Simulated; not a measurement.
Start from this file.

```cif
data_structure
_symmetry_space_group_name_H-M 'P 1'
_symmetry_Int_Tables_number 1
_cell_length_a 2.8376
_cell_length_b 2.8376
_cell_length_c 4.7750
_cell_angle_alpha 90.000
_cell_angle_beta 90.000
_cell_angle_gamma 120.000
_cell_volume 33.30
loop_
_atom_site_label
_atom_site_type_symbol
_atom_site_fract_x
_atom_site_fract_y
_atom_site_fract_z
_atom_site_occupancy
Au1 Au 0.33333 0.66667 0.75000 1
Au2 Au 0.66667 0.33333 0.25000 1
```

### Work out the structure from the coordinates.

The element is gold. Its lattice is primitive hexagonal, its space group P6_3/mmc (No. 194). Its structure type: hexagonal close-packed (Mg type). The cell holds two atoms. The coordination shell of Au holds twelve Au in an anticuboctahedral arrangement at 2.84 to 2.90 Å. The bonds build a three-dimensional framework.

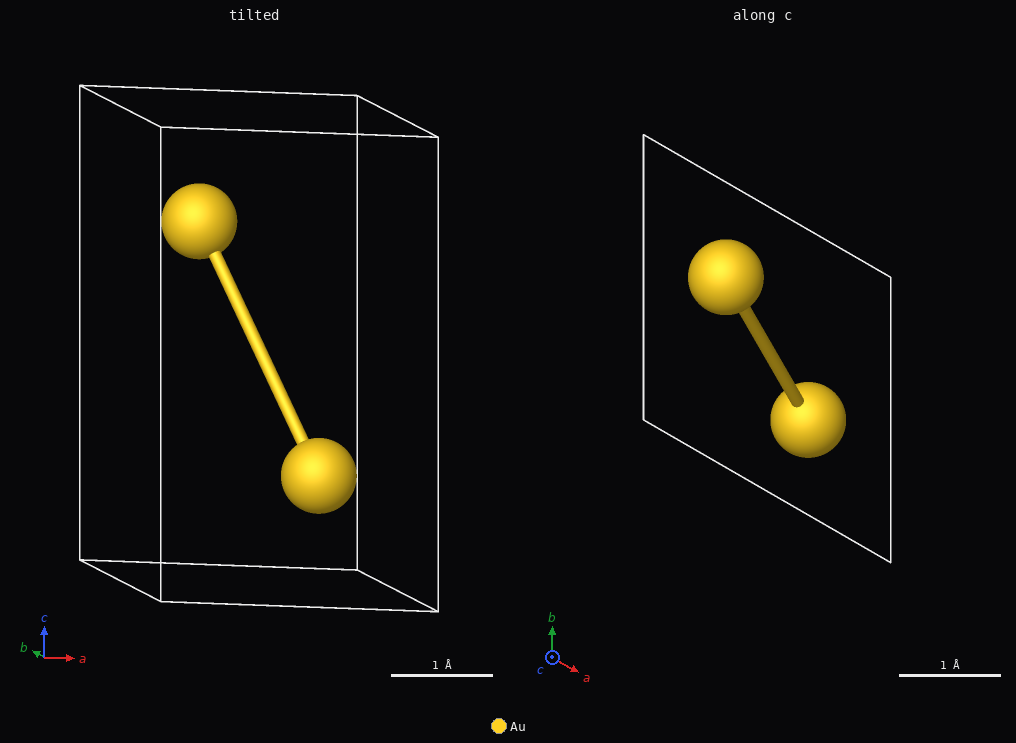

An orthographic ball-and-stick view of the structure, slightly off an axis and along the c axis. The wireframe shows the conventional unit cell.

The starting point was a structure as deposited in the Crystallography Open Database. The cell was then strained or its atoms displaced on purpose. A calculation with the program used it as input.

Run time: the LDA single point behind this (2 atoms in its input) took 9.7 s on one thread (processor not recorded). The program was a development build.
